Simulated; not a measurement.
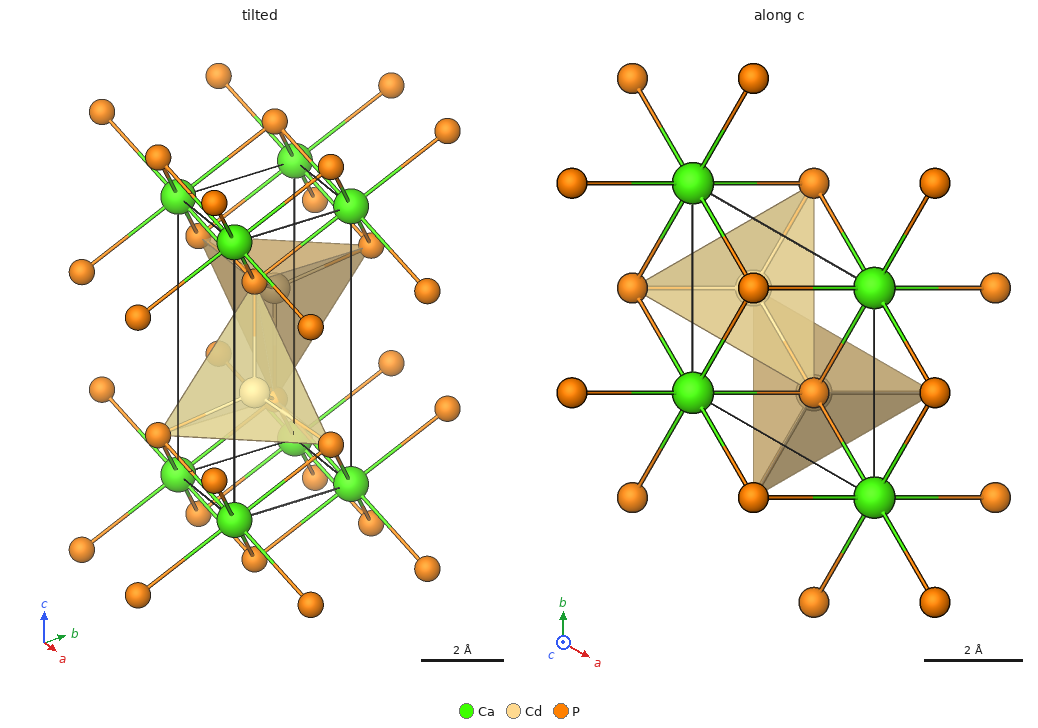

A polyhedral rendering, viewed slightly off an axis and along the c axis. The conventional unit cell is outlined; an atom on or near a face, edge or corner is repeated at each equivalent position. Some atoms of the next cells are drawn as well.

CaCd2P2, CaAl₂Si₂ type, space group P-3m1 (No. 164), a = 4.312 Å, b = 4.312 Å, c = 7.062 Å, α = 90.00°, β = 90.00°, γ = 120.00°. The model was built from a structure as deposited in the Crystallography Open Database. Earlier steps of the study may have refined or changed the cell and positions. It was run through an electronic-structure code as a DFT input.

This one geometry was computed with an electronic-structure code (DFT, plane waves, PAW) at four levels of theory: PBE, r2SCAN, PBE with spin-orbit coupling and PBEsol.

Which level gives the highest pressure at this volume, and what does that say about its equilibrium volume?

Answer. Highest: PBE (0.0 GPa) and PBE with spin-orbit coupling (-0.1 GPa), which points to the largest equilibrium volume. Lowest, with the smallest volume: PBEsol (-3.0 GPa). Levels within 0.5 GPa of each other can't be told apart.

How does the band gap change with the level of theory?

Answer. PBEsol: a gap of 0.72 eV, direct; PBE with spin-orbit coupling: a gap of 0.80 eV, direct; PBE: a gap of 0.82 eV, direct; r2SCAN: a gap of 1.29 eV, direct.

Collect the results in a table.

Answer.
| level | cutoff (eV) | k-mesh of the run's cell | gap (eV) | pressure (GPa) |
| --- | --- | --- | --- | --- |
| PBE | 420 | 9×9×4 | 0.82 | 0.0 |
| r2SCAN | 500 | 9×9×4 | 1.29 | -1.0 |
| PBE with spin-orbit coupling | 420 | 9×9×4 | 0.80 | -0.1 |
| PBEsol | 420 | 9×9×4 | 0.72 | -3.0 |

Gaps are taken on the k-mesh or band path of each run.

Wall times with 5 atoms in the input: PBE single point, 76 s; PBEsol single point, 78 s; r2SCAN single point, 2.1 min; PBE single point with spin-orbit coupling, 3.8 min. They ran on one thread of Arm Neoverse V1. Launch command: `dft run input.yaml --threads 1 --pin off --max-ram 2560MiB --backend cpu --events-out ev --progress --plain --runs-dir out`. This isn't a like-for-like benchmark. The hosts were shared, so the times are rough. The program was a development build.
